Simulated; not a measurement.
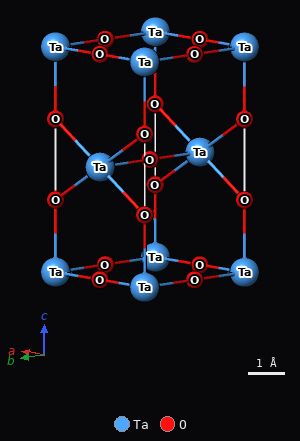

Lattice vibrations of crystalline Ta₂O₅, at the zone centre. The picture is a ball-and-stick view of the cell of the calculation, seen from a free direction.

Theory: DFT PBEsol, scalar-relativistic, plane waves, PAW.

The input:
```yaml
crystal:
  lattice:
    - [3.6699850903, 0.0, 0.0]
    - [0.0, 3.8590866944, 0.0]
    - [0.0, 0.0, 6.4334823743]
  atoms:
    - { symbol: Ta, position: [0.5, 0.0, 0.5] }
    - { symbol: Ta, position: [0.0, 0.0, 0.0] }
    - { symbol: O, position: [0.5, 0.5, 0.5] }
    - { symbol: O, position: [0.0, 0.0, 0.6792500376] }
    - { symbol: O, position: [0.0, 0.5, 0.0] }
    - { symbol: O, position: [0.5, 0.0, 0.0] }
    - { symbol: O, position: [0.0, 0.0, 0.3207499624] }
basis:
  ecutwfc: 420
kpoints:
  mp_grid: { grid: [10, 10, 6] }
hamiltonian:
  xc: pbesol
scf:
  occupations: { method: gaussian, width: 0.03 }
output:
  eigenvalues: true
phonons:
  method: fd
  supercell: [1, 1, 1]
  amplitude: 0.02
  eigenvectors: true
  dielectric: false
```

Command:
```bash
dft run input.yaml --threads 2 --pin off --max-ram 5120MiB --backend cpu --events-out ev --progress --plain --runs-dir out
```

Frequencies are those without the non-analytic (LO–TO) term.

Q: List the optical modes.

A: The calculation's cell holds 7 atoms, so there are 18 optical modes, in 18 levels. The optical modes span 5B₁u + 5B₃u + 5B₂u + B₂g + B₃g + A_g. Four levels are unstable (imaginary frequency).

| level | symmetry | frequency (cm⁻¹) | activity |
| --- | --- | --- | --- |
| 1 | B₁u | 394i | infrared-active |
| 2 | B₃u | 292i | infrared-active |
| 3 | B₂u | 271i | infrared-active |
| 4 | B₁u | 141i | infrared-active |
| 5 | B₂u | 52 | infrared-active |
| 6 | B₁u | 94 | infrared-active |
| 7 | B₃u | 103 | infrared-active |
| 8 | B₂u | 154 | infrared-active |
| 9 | B₃u | 201 | infrared-active |
| 10 | B₁u | 208 | infrared-active |
| 11 | B₂g | 278 | Raman-active |
| 12 | B₃g | 300 | Raman-active |
| 13 | B₃u | 304 | infrared-active |
| 14 | B₁u | 382 | infrared-active |
| 15 | B₂u | 439 | infrared-active |
| 16 | B₂u | 579 | infrared-active |
| 17 | A_g | 772 | Raman-active |
| 18 | B₃u | 871 | infrared-active |

The displacement patterns, 6 of the levels:

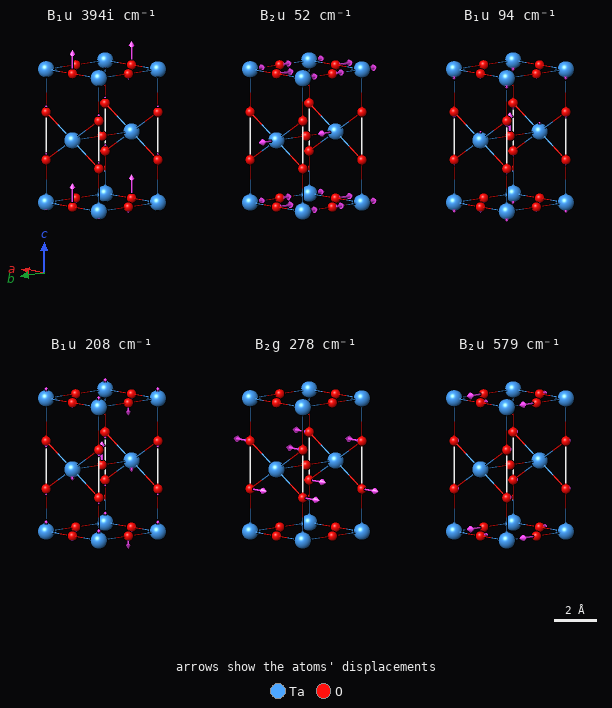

Cost: the PBEsol phonon run behind this needed 7.4 min on 2 threads of Intel Xeon Platinum 8259CL (Skylake/Cascade Lake), with a peak memory of 1.1 GiB. The host was shared, and the program was a development build.
